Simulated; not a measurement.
TaN: several calculations on one system

## 1. Relaxation

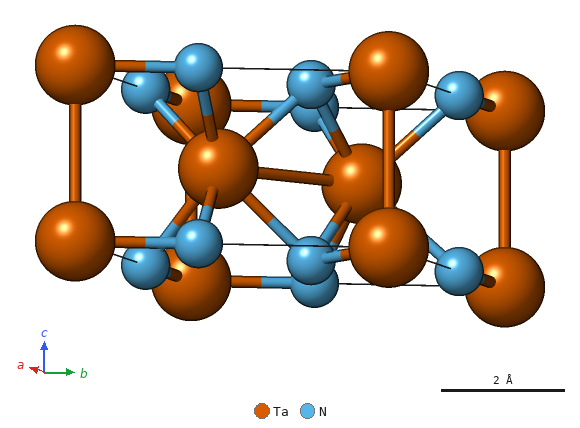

Starting structure of crystalline TaN (set up in P-62m). Style: ball-and-stick. Shown: the cell of the calculation, from a free direction.

The calculation used an electronic-structure code, DFT PBEsol, scalar-relativistic, plane waves, PAW.

Input file:
```yaml
crystal:
  lattice:
    - [5.1960008669, 0.0, 0.0]
    - [-2.5980004334, 4.4998687488, 0.0]
    - [0.0, 0.0, 2.911]
  atoms:
    - { symbol: Ta, position: [0.3333333333, 0.6666666667, 0.5] }
    - { symbol: Ta, position: [0.6666666667, 0.3333333333, 0.5] }
    - { symbol: Ta, position: [0.0, 0.0, 0.0] }
    - { symbol: "N", position: [0.39285, 0.0, 0.0] }
    - { symbol: "N", position: [0.60715, 0.60715, 0.0] }
    - { symbol: "N", position: [0.0, 0.39285, 0.0] }
basis:
  ecutwfc: 420
kpoints:
  mp_grid: { grid: [12, 12, 12] }
hamiltonian:
  xc: pbesol
scf:
  occupations: { method: gaussian, width: 0.1 }
output:
  forces: true
  stress: true
  eigenvalues: true
  write_density: true
  write_potential: true
  elf: true
  volumetric_format: npy
relax:
  adjacent_minimum: "off"
  f_tol: 0.005
  max_steps: 80
  cell: { stress_tol: 0.05 }
```

Command:
```bash
dft run input.yaml --threads 1 --pin off --max-ram 2560MiB --backend cpu --events-out ev --progress --plain --runs-dir out
```

Question: Predict the outcome.

Answer: After 5 accepted moves (7 points after the start) the energy has fallen by 1.6 meV per atom. Largest force component: 0.014 eV/Å at the start, under 0.0001 eV/Å at the end. The pressure goes from −3.79 to 0.00 GPa. The SCF was repeated twice at an unchanged geometry on a basis and grid sized afresh for the cell, which shifted the energy by 0.4 meV per atom at most. No atom moves by more than 0.005 Å relative to the cell. The drawn cell changes as follows: a = b 5.196 → 5.179 Å (−0.3 %), c 2.911 → 2.896 Å (−0.5 %); the volume changes by −1.2 %. Among the contacts that change: Ta1–Ta1 2.911 → 2.896 Å, Ta1–Ta3 3.334 → 3.322 Å, Ta1–Ta2 3.000 → 2.990 Å, Ta1–N4 2.163 → 2.153 Å. The space group stays P-62m (No. 189).

## 2. A change

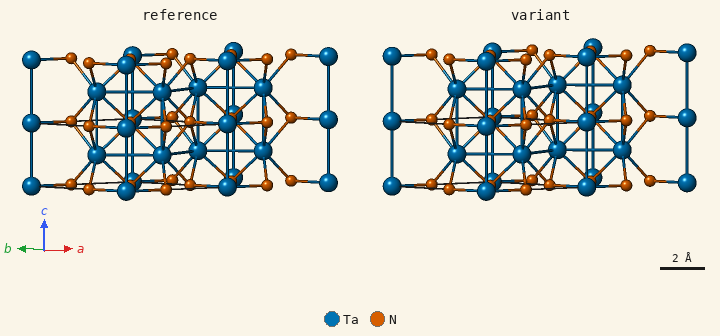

Left: solid TaN (set up in P-62m). Right: the same structure after one change, at the same scale. A ball-and-stick model of the cell of the calculation, repeated 2 × 1 × 2 with one cell outlined, seen from a free direction.

Theory: DFT PBEsol, scalar-relativistic, plane waves, PAW. (plane-wave cutoff 420 eV; k-point mesh 12 × 12 × 12; occupations gaussian; smearing width 0.1 eV; no spin polarisation)

Which change leads from the left to the right?

Answer. Uniaxial strain along c, +3.0 %, is applied. The a and b axes and the atoms are relaxed.

What does the change do?

Answer. The drawn cell changes as follows: a = b 5.179 → 5.145 Å (−0.7 %), c 2.896 → 2.983 Å (+3.0 %); the volume changes by +1.6 %. The largest moves relative to the cell, 0.005 Å, are those of N atoms. Ta stays in place. Some distances before and after: Ta–Ta 2.896 → 2.983 Å, N–Ta 2.153 → 2.174 Å, Ta–Ta 2.990 → 2.970 Å, N–Ta 2.037 → 2.029 Å. The space group stays P-62m (No. 189). It costs 17.9 meV per atom. The pressure goes from 0.0 to −5.6 GPa. The principal stresses (compression positive) are −16.9 GPa along c and none across it.

## 3. Series

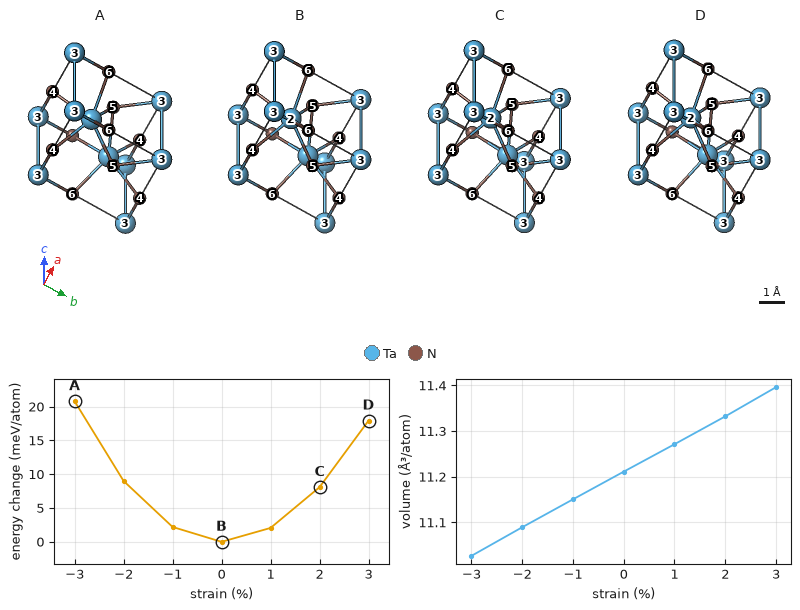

Members of a series of calculations on crystalline TaN (set up in P-62m), marked on the first curve. A ball-and-stick model of the cell of the calculation, seen from a free direction.

All numbers below come from an electronic-structure code, DFT PBEsol, scalar-relativistic, plane waves, PAW. Settings: plane-wave cutoff 420 eV; k-point mesh 12 × 12 × 12; occupations gaussian; smearing width 0.1 eV; no spin polarisation.

> Which kind of strain is it, and how does the structure respond?

Uniaxial strain along c; a, b and atoms relaxed. A (strain −3.0 %): energy change 20.8 meV/atom, volume 11.03 Å³ per atom. B (strain 0.0 %): energy change 0.0 meV/atom, volume 11.21 Å³ per atom. C (strain 2.0 %): energy change 8.1 meV/atom, volume 11.33 Å³ per atom. D (strain 3.0 %): energy change 17.9 meV/atom, volume 11.40 Å³ per atom. The rest compares A with D. The volume changes by +3.3 %, with a = b 5.215 → 5.145 Å (−1.3 %), c 2.809 → 2.983 Å (+6.2 %). Among the bonded contacts that change: Ta–Ta 2.809 → 2.983 Å, Ta–Ta 3.011 → 2.970 Å, N–Ta 2.135 → 2.174 Å.

Wall-clock times with 6 atoms in the input, where recorded: PBEsol single point, 23 s; PBEsol cell relaxation (7 runs), 3.6 to 7 min each. They ran on one thread of various Arm Neoverse and Intel Xeon processors. Each time covers all that its run computed. The hosts were shared with other jobs. The program was a development build.
